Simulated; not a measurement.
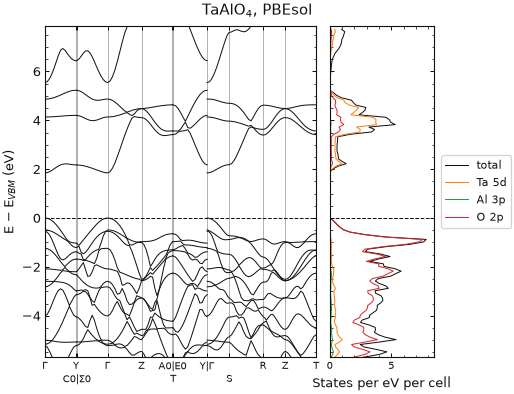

Band structure and density of states. Energies are counted from the top of the valence band. The partial curves are projected on Löwdin-orthogonalised atomic shells.

The material is TaAlO4, space group Cmmm, 6 atoms in the cell.

Level of theory: DFT PBEsol, scalar-relativistic, plane waves, PAW, no spin polarisation, 6×6×10 k mesh, 420 eV cutoff.

### What does the band structure say about the gap?

The bands leave a gap. The gap along this path is 1.85 eV and direct: both edges lie at Γ.

### How much do the top valence band and the lowest conduction band disperse along the path?

The top valence band spans 1.1 eV and the lowest conduction band 2.3 eV.

The cell is at −6 GPa in this functional. Spin-orbit coupling is left out, which matters for Ta.

The PBEsol single point behind this (6 atoms in its input) took 86 s (wall time) on one thread of Arm Neoverse V1. The host was shared, and the program was a development build.
